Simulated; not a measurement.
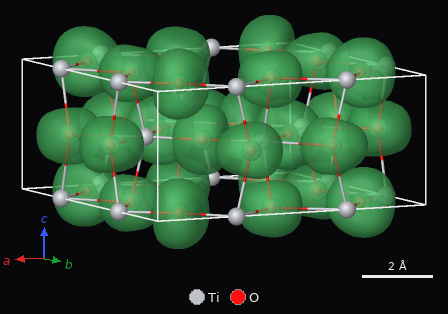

Figure. TiO2. Isosurface of the electron localisation function at 0.6 (green), seen at an oblique angle. Only the valence region is drawn (cores and ρ < 0.01 e/Å³ removed). Sticks mark near contacts.

Space group I4/m; a cell that goes back to a database of computed crystals (as listed there, or changed since), not necessarily the ambient phase.

The calculation used Kohn-Sham DFT of a periodic cell, PBEsol with D3(BJ), built-in PAW.

In a PAW calculation such maps are meaningful between the atoms, not at the nuclei.

### Describe the localisation domains.

The surface consists of 16 regions wrapped around O (the valence shell of each), counted in one cell of 24 atoms. Regions shared between cells count once. Profiles from the grid: Ti–O (1.79 Å): the ELF peaks at about 0.80 in the valence shell of O, 0.5 Å from its nucleus, and is about 0.25 at the midpoint (no localised pair shows between them). Ti–O (1.94 Å): the ELF peaks at about 0.80 in the valence shell of O, 0.6 Å from its nucleus, and is about 0.20 at the midpoint: no shared electron pair shows on this line.

### Does the calculation give a band gap?

It is gapped, with a Kohn–Sham gap of 1.6 eV on the k-point mesh, an upper bound to the gap of this method.

Run time: a run of the PBEsol+D3(BJ) cell relaxation behind this (12 atoms in its input) took 51 s of wall time on 4 threads of Intel Xeon 6975P-C (Granite Rapids), with a peak memory of 0.92 GiB. Command: `dft run input.yaml --threads 4 --pin off --max-ram 11264MiB --backend cpu --events-out ev --progress --plain --runs-dir out`. The host was shared with other jobs. The program was a development build.
